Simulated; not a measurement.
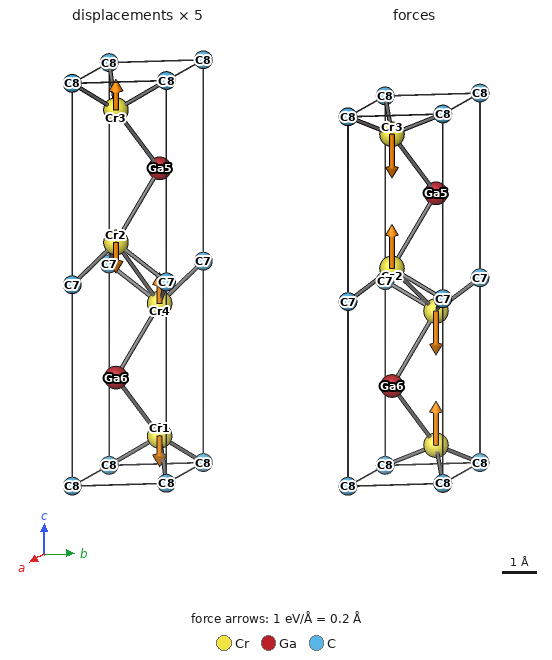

Left: a symmetric starting cell of Cr2GaC, with orange arrows for the displacements applied to it (without the part that the change of the cell carries along). Right: the displaced structure with the computed forces. Besides, the cell is strained by −8.3 % along c and +0.7 % across it (volume −6.9 %). Style: ball-and-stick. Shown: the cell of the calculation, slightly off an axis.

Method: DFT PBE, scalar-relativistic, plane waves, PAW. (plane-wave cutoff 420 eV; k-point mesh 12 × 12 × 4; occupations gaussian; smearing width 0.1 eV; no spin polarisation)

Question: How do the forces relate to the distortion?

Answer: The Cr atoms are displaced by 0.19 Å relative to the cell: Cr3 0.19 Å along +c. No relaxation follows. The starting cell wasn't computed here and needn't be at equilibrium, so pressure and forces aren't due to the change alone. The pressure is 56.6 GPa (not all of it need come from the change, since the unchanged cell can be under pressure at this level too). The principal stresses (compression positive) are 56.2 GPa along c and 56.8 GPa across it. The largest forces, 6.9 eV/Å, act on Cr1, Cr2, Cr3 and Cr4; on Cr1 it points along +c. The forces point straight back along the displacements (cosine −1.00). Among the bonded contacts that change: Cr–Cr 2.685 → 2.273 Å, C–Cr 1.956 → 1.828 Å, Cr–Ga 2.621 → 2.648 Å. The space group stays P6_3/mmc (No. 194).

Timing: the PBE single point behind this (8 atoms in its input) took 41 s on one thread of Intel Xeon at 2.5 GHz (Skylake/Cascade Lake), with a peak memory of 0.51 GiB. The command was `dft run input.yaml --threads 1 --pin off --max-ram 2560MiB --backend cpu --events-out ev --progress --plain --runs-dir out`. The host was shared, and the program was a development build.
